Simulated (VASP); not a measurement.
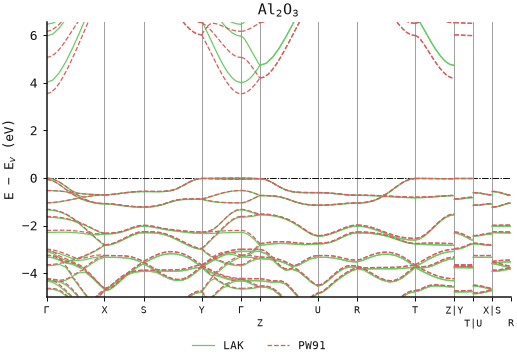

Band structures of Al$_{2}$O$_{3}$, space group Pnnm, 10 atoms in the cell (a = 4.61 Å, b = 9.56 Å, c = 3.12 Å, α = 90.00°, β = 90.00°, γ = 90.00°), by two methods on the same cell. Each is counted from its own valence-band top.

How do the methods compare?

LAK gives a gap of 4.01 eV along the path and PW91 gives a gap of 3.54 eV along the path.

Settings. LAK: VASP PAW PBE potentials, release 64 (Al, O), no spin polarisation, no spin-orbit coupling, 6×3×9 k mesh, 520 eV cutoff, Fermi-Dirac smearing of 0.05 eV (VASP). PW91: VASP PAW PBE potentials, release 64 (Al, O), no spin polarisation, no spin-orbit coupling, 5×3×7 k mesh, 520 eV cutoff, Fermi-Dirac smearing of 0.05 eV (VASP 6.6.1).

In reduced coordinates of the cell that was run, X is (0, 0, 0.5), S is (0.5, 0, 0.5), Y is (0.5, 0, 0), Z is (0, 0.5, 0), U is (0, 0.5, 0.5), R is (0.5, 0.5, 0.5) and T is (0.5, 0.5, 0). The PAW data sets were made with another functional. The usual form of Al2O3 is corundum. LDA, GGA and most meta-GGA functionals understate gaps.

Wall time of the runs with 10 atoms in the input: PW91 band structure, 6.4 min on one MPI rank of AMD EPYC 9R45 (Zen 5); LAK band structure, 15 min on one MPI rank of Intel Xeon Platinum 8488C (Sapphire Rapids). Launch command: `mpirun -np 1 vasp_std > vasp.out`. Each time covers all that its run computed. The hosts were shared, so the times are rough.
